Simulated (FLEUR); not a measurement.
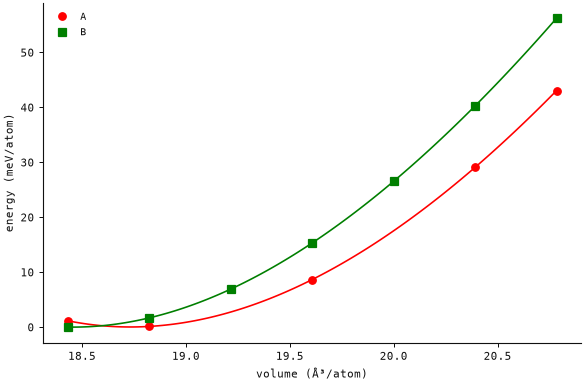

The figure compares two calculations of the energy against volume, each curve from its own zero. The first is for Ge, space group Cmmm (No. 65).

The cell holds 1 atom.

Method: all-electron LAPW DFT, no spin polarisation; energies at scaled volumes of the given cell, shape and fractions fixed, counted from the fit's minimum, third-order Birch-Murnaghan fit (FLEUR MaX-R8.1 (later development tree)). Level: PBEsol.

k mesh 11×11×10; occupations Fermi–Dirac; smearing width 0.05 eV; potentials all electron; program settings basis FLAPW, kmax 4.24 1/bohr.

In the second, the level changes from PBEsol to r2SCAN.

Which of A and B is the second calculation, and what did the change do?

Answer. A. The equilibrium volume rises from 18.46 to 18.73 Å³/atom (+1.5 %) and the bulk modulus falls from 76.4 to 72.9 GPa (−4.6 %).

For PBEsol, limits of the calculation: the fit and the printed pressures don't fully agree, or the minimum lies near the end of the range; shape and atomic fractions are frozen while scaling, which makes layered, chain and framework solids too stiff.

For r2SCAN, limits of the calculation: shape and atomic fractions are frozen while scaling, which makes layered, chain and framework solids too stiff.

V0 and the bulk modulus come from third-order Birch–Murnaghan fits.
